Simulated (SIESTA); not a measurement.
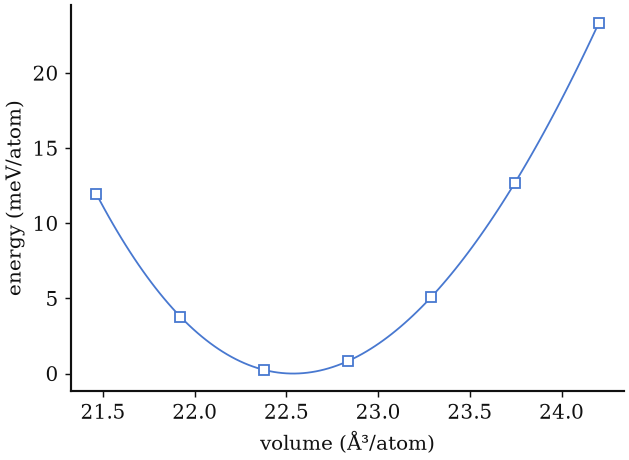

Plotted: energy against volume for Ge, space group P6_3/mmc (No. 194).

The given structure:
```
Ge
1.0
     3.99759    0.00000    0.00000
    -1.99879    3.46201    0.00000
     0.00000    0.00000    6.59938
Ge
4
Cartesian
  0.0000 2.3080 6.1843
  1.9988 1.1540 2.8846
  0.0000 2.3080 3.7148
  1.9988 1.1540 0.4151
```

Calculation (SIESTA 5.4.2): DFT in numerical atomic orbitals with pseudopotentials, no spin polarisation; energies at scaled volumes of the given cell, shape and fractions fixed, counted from the fit's minimum, third-order Birch-Murnaghan fit. Level: LDA.

k mesh 8×8×4; occupations Fermi–Dirac; smearing width 0.05 eV; potentials PseudoDojo 0.4 standard, converted to PSML, two zetas on semicore shells; program settings basis DZP, mesh cutoff 800 Ry.

From this curve and the settings, what does the calculation give for the pressure at the same points?

The pressure falls from 3.79 GPa at volume 21.46 Å³/atom to −4.20 GPa at 24.20 Å³/atom, and changes sign near 22.54 Å³/atom.

```tsv
volume (Å³/atom)	pressure (GPa)
21.46	3.79
21.92	2.01
22.38	0.50
22.83	-0.87
23.29	-2.12
23.75	-3.25
24.20	-4.20
```

Caveats: mulliken charges mean little with such far-reaching orbitals; the atomic fractions, and in a volume scan the shape, are frozen while scaling, which makes layered, chain and framework solids too stiff.

Timing: a run of the LDA equation of state behind this (4 atoms in its input) took 12 min on one thread of Arm Neoverse V1. The host was shared with other jobs.
